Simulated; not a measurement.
A point defect in TiO2. A set of calculations on one system.

Supercell: a = 8.66 Å, b = 8.66 Å, c = 8.66 Å, α = 117.15°, β = 101.20°, γ = 110.45°.

Computed with DFT PBE, scalar-relativistic, plane waves, PAW.

Core electrons are frozen (PAW), so the maps are meaningful between the atoms, not at the nuclei.

Part 1: The defect

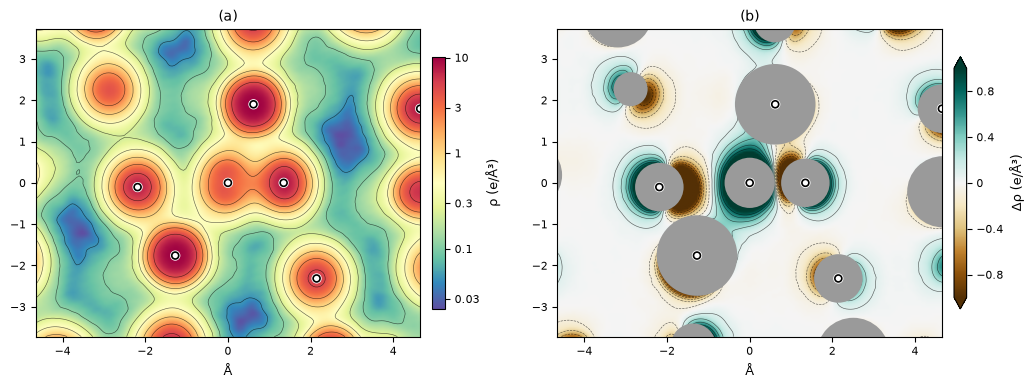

A point defect in TiO2, in a 48-site supercell (relaxed): (a) valence pseudo-density and (b) its difference from the perfect crystal, on a plane through the defect site (centre) and two of its neighbours; periodic copies of the defect may show near the edges. Circles mark nuclei; grey discs cover the cores in (b).

Host space group Pbcn; k mesh 2×2×2, Gaussian smearing of 0.05 eV; spin-polarised. Periodic copies of the defect are only 8.7 Å apart, so its states may overlap. The defect started at one place with small seeded moments; other sites and spin states weren't tried.

**Which defect is it: interstitial Li, interstitial H or interstitial N?**

Interstitial N: the cell holds an extra atom off the host sites. Counted by group (filled d shells left out), the cell holds 5 valence electrons more than the perfect one.

Part 2: Spin

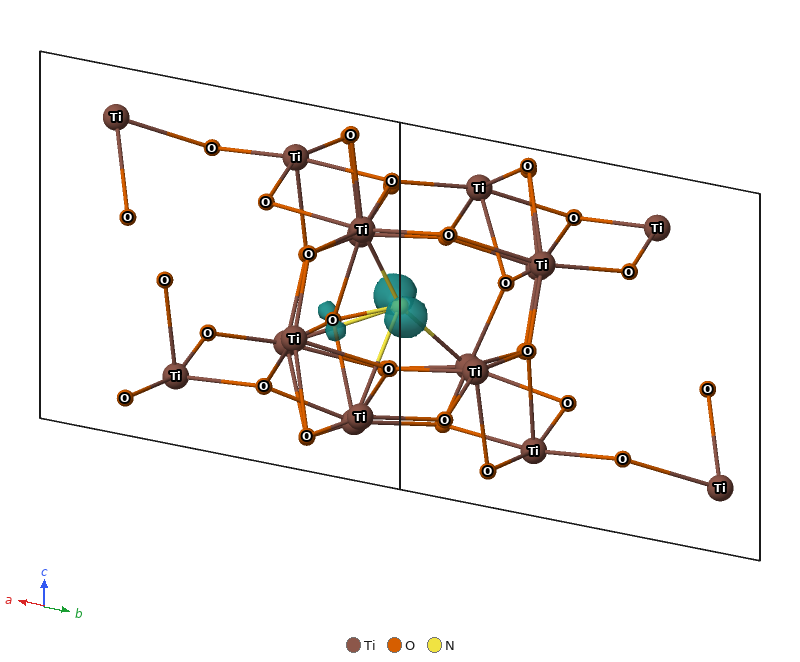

Interstitial N in TiO2 (48-site supercell, relaxed). Spin density (up less down): teal surfaces at +0.3, none at −0.3 e/Å³, in the supercell (defect at the centre) seen along [110].

**How large is the moment, and where does it sit?**

The supercell carries 1.0 μB. The unpaired spin is localised: about 95 % of it stands above the even share that like atoms far from the site hold, and about 80 % lies on the two atoms within 1.6 Å of the site, out of 49. The largest shares are on the N atom at the site (65 %), one O atom 1.3 Å from the site (20 %) and one O atom 2.5 Å from the site (under 10 %). Shares are sums over atomic cells sized by the Bader volumes, so neighbours' cells catch the tails of the central atom's orbitals, and their own moments can be near zero or opposite.

Part 3: States near the Fermi level

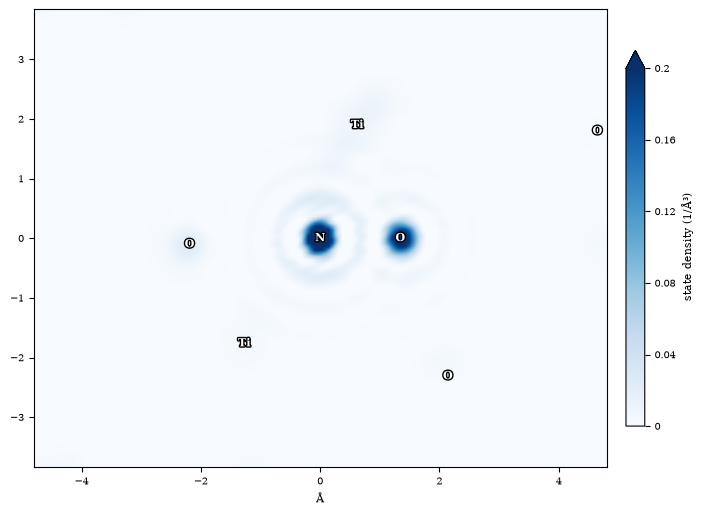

Interstitial N in TiO2 (48-site supercell, relaxed). Density of the Kohn–Sham states between −0.68 and −0.55 eV from the Fermi level (set midway between the highest filled and lowest empty level), scaled to one electron: a map on a plane through the defect site (centre) and two of its neighbours; periodic copies of the defect may show near the edges.

**Is this a localised defect state, and where does it sit?**

The state is localised: about 85 % of it stands above the even share that like atoms far from the site hold, and about 65 % lies on the two atoms within 1.6 Å of the site, out of 49. The largest shares are on the N atom at the site (45 %), one O atom 1.3 Å from the site (20 %) and two O atoms 2.5 Å from the site (15 % together).
Shares are sums over atomic cells sized by the Bader volumes.
Projected on a minimal set of atomic orbitals, a measure other than the cells, its character is N 2p (50 %) and O 2p (40 %).
The window holds 1 spin-orbital, filled, all of one spin.
The perfect supercell's gap on this k mesh is 2.5 eV (semilocal functionals narrow gaps, and a coarse mesh can miss the band edges).

Part 4: Another window

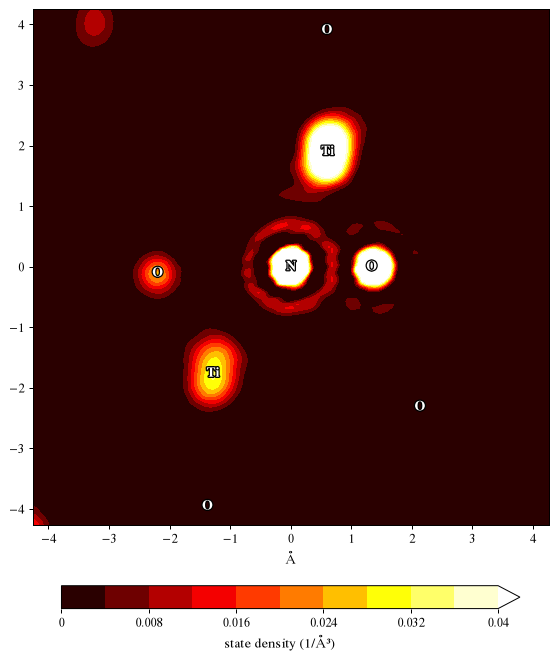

Interstitial N in TiO2 (48-site supercell, relaxed). Density of the Kohn–Sham states between +0.55 and +0.73 eV from the Fermi level (set midway between the highest filled and lowest empty level), scaled to one electron: a map on a plane through the defect site (centre) and two of its neighbours; periodic copies of the defect may show near the edges.

**Is this a localised defect state, and where does it sit?**

The state is localised: about 75 % of it stands above the even share that like atoms far from the site hold, and about 50 % lies on the two atoms within 1.6 Å of the site, out of 49. The largest shares are on the N atom at the site (35 %), one O atom 1.3 Å from the site (15 %) and one Ti atom 2.0 Å from the site (under 10 %).
- Shares are sums over atomic cells sized by the Bader volumes.
- Projected on a minimal set of atomic orbitals, a measure other than the cells, its character is N 2p (40 %), Ti 3d (30 %) and O 2p (25 %).
- The window holds 1 spin-orbital, empty, all of one spin.
- The perfect supercell's gap on this k mesh is 2.5 eV (semilocal functionals narrow gaps, and a coarse mesh can miss the band edges).

Part 5: Changing the charge

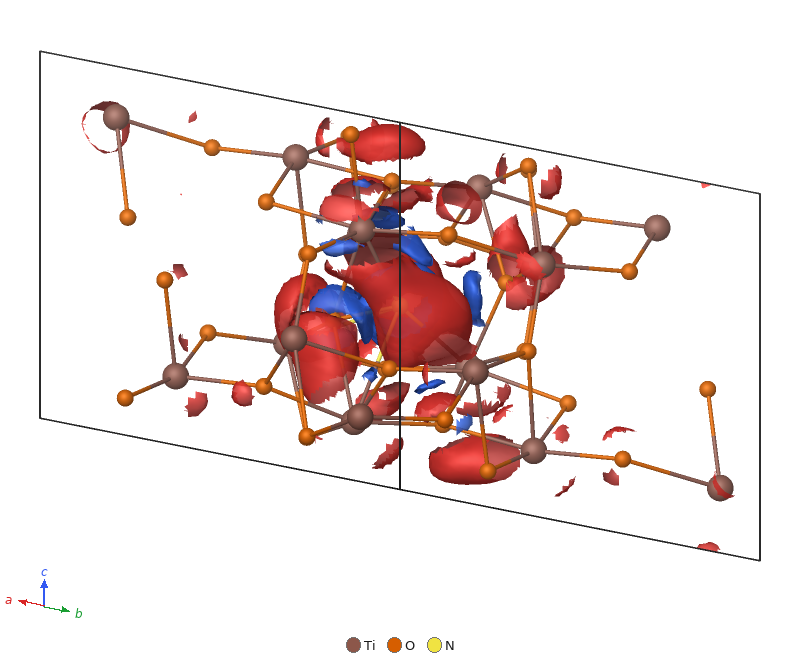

Interstitial N in TiO2 (48-site supercell, charge −1 at the neutral defect's positions). Change of density from the neutral defect, for each electron added, positive where density is gained: red surfaces at +0.006 and blue ones at −0.006 1/Å³, in the supercell (defect at the centre) seen along [110] (the regions close to the nuclei are left out). Cores are masked to 1.0 Å (Ti), 0.6 Å (O) and 0.6 Å (N).

Host space group Pbcn; k mesh 2×2×2, Gaussian smearing of 0.05 eV; spin-polarised; the charge is compensated by a uniform background, with no correction for the cell's size. The N atom has relaxed 0.4 Å away from where it was put; distances are from its end position. Periodic copies of the defect are only 8.7 Å apart, so its states may overlap. The defect started at one place with small seeded moments; other sites and spin states weren't tried.

**Where does the charge come from or go?**

The map is the change of the whole density, so it holds the host's screening as well as the carrier: about 15 % of it stands above the even share that like atoms far from the site hold, and about 15 % lies on the two atoms within 1.6 Å of the site, out of 49. The largest shares are on the N atom at the site (10 %) and one O atom 1.3 Å from the site (under 10 %). Shares are sums over atomic cells sized by the Bader volumes. The moment goes from 1.0 to 0.0 μB. The moment changes by about one μB, so the electron added is of one spin; this alone doesn't say whether it belongs to the defect or to a host band.

Time and hardware: 5 timed runs behind this (inputs of 48 to 49 atoms) took 17 s to 19 min of wall time each (median 6.1 min), on 4 threads of Arm Neoverse N1. Launch command: `dft run input.yaml --threads 4 --pin off --max-ram 10240MiB --backend cpu --events-out ev --progress --plain --runs-dir out`. The machines were shared, so the times are rough. The program was a development build.
